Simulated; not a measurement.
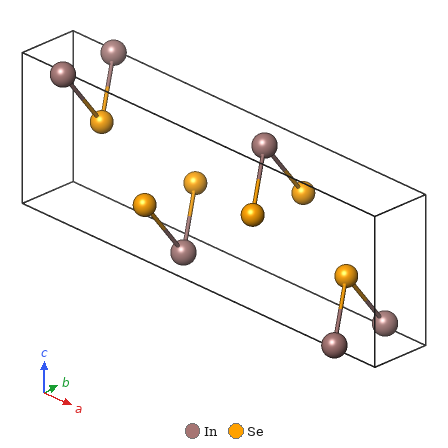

System: InSe, space group C2/m (No. 12). The picture shows the conventional cell.

The given structure:
```xyz
4
Lattice="5.9435 -2.0694 0.0179 5.9435 2.0694 0.0179 -1.6071 0.0000 4.2024" Properties=species:S:1:pos:R:3 pbc="T T T"
In   10.4870    0.0000    0.1181
In   -0.2071    0.0000    4.1201
Se    6.7457    0.0000    2.6862
Se    3.5343    0.0000    1.5520
```

Method: plane-wave density functional theory, PAW datasets, Gaussian smearing 0.05 eV: equation of state, the given zero-pressure cell scaled in volume with shape and atoms relaxed (as far as symmetry leaves them free). Level: PBE with D4, no spin polarisation. The state reached is without moments.

exact exchange fraction 0; fraction rule fixed; exchange screening 0 1/Å; wave cutoff 420 eV; k mesh 6×6×6.

V(given) is 25.87 Å³/atom.

Predict the energy above the given cell and pressure against V/V(given). The V/V(given) takes the values 0.96, 0.98, 1.00, 1.02, 1.04.

The energy above the given cell is 3.25 meV/atom at V/V(given) 0.96 and 2.89 meV/atom at 1.04; the lowest computed point is at V/V(given) 1.00 (0.00 meV/atom), and no other minimum shows. The pressure falls from 1.13 GPa at V/V(given) 0.96 to −0.80 GPa at 1.04, and changes sign near 1.00. The bulk modulus is 23.9 GPa. The gap on the k mesh is 0.718 eV.

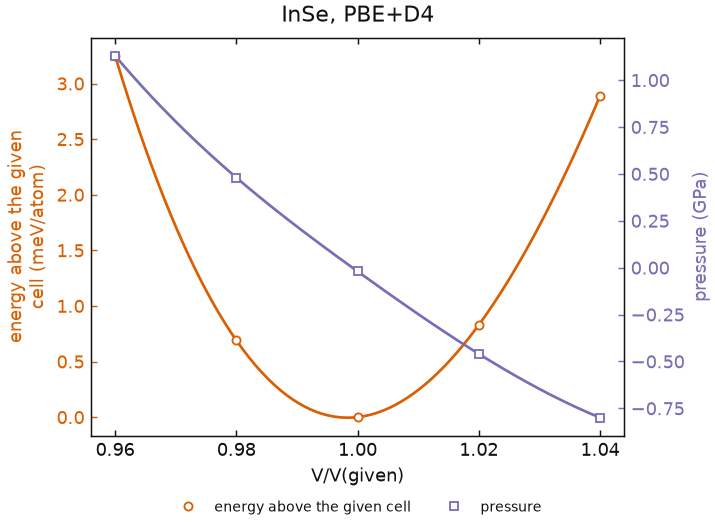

Keep in mind: no spin-orbit coupling, which matters for these elements.

Run times: 5 of the runs behind this (inputs of 4 atoms) needed 18 to 36 s of wall time each (median 32 s), on 4 threads of Arm Neoverse V1. Launch command: `dft run input.yaml --threads 4 --pin off --max-ram 8192MiB --backend cpu --events-out ev --progress --plain --runs-dir out`. The hosts were shared with other jobs. The program was a development build.
